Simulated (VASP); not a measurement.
System: MoSe2, space group P6_3/mmc (No. 194), 6 atoms in the cell.

```cif
data_structure
_symmetry_space_group_name_H-M 'P 1'
_symmetry_Int_Tables_number 1
_cell_length_a 3.3053
_cell_length_b 3.3053
_cell_length_c 13.0934
_cell_angle_alpha 90.000
_cell_angle_beta 90.000
_cell_angle_gamma 120.000
_cell_volume 123.88
loop_
_atom_site_label
_atom_site_type_symbol
_atom_site_fract_x
_atom_site_fract_y
_atom_site_fract_z
_atom_site_occupancy
Mo1 Mo 0.33333 0.66667 0.25000 1
Mo2 Mo 0.66667 0.33333 0.75000 1
Se1 Se 0.33333 0.66667 0.62342 1
Se2 Se 0.66667 0.33333 0.12342 1
Se3 Se 0.33333 0.66667 0.87658 1
Se4 Se 0.66667 0.33333 0.37658 1
```

Computed with VASP: DFT, PBE, plane waves, PAW, 12×12×2 k mesh, 520 eV cutoff.

Predict the main features of the density of states.

There is a gap; over the k points computed it is 0.88 eV (indirect; the smallest direct gap is 1.40 eV). The upper group of valence states starts about 6.3 eV under the valence-band top, with a gap beneath it; it holds about 28 electrons a cell.

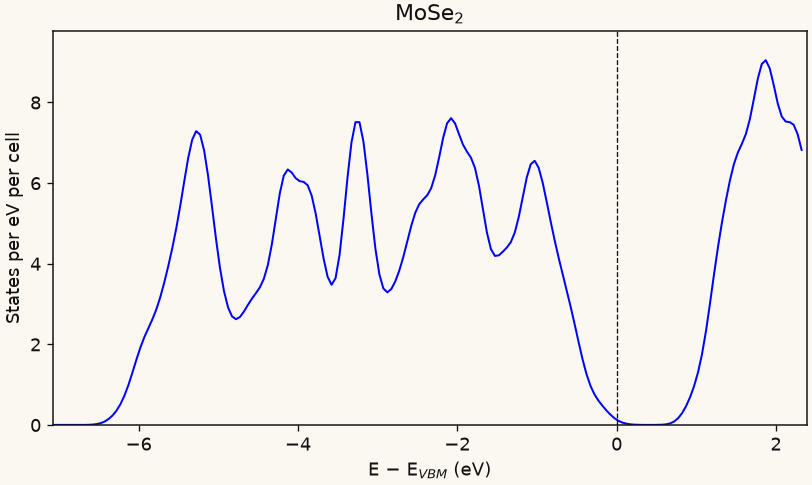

Density of states. Energies are counted from the top of the valence band. The curve is built from the levels of the k mesh with Gaussians 0.3 eV wide, which also blur the band edges.

The PBE single point behind this (6 atoms in its input) took 3.6 min (wall time) on one MPI rank of Intel Xeon Platinum 8488C. The command was `mpirun -np 1 vasp_std`. The host was shared with other jobs.
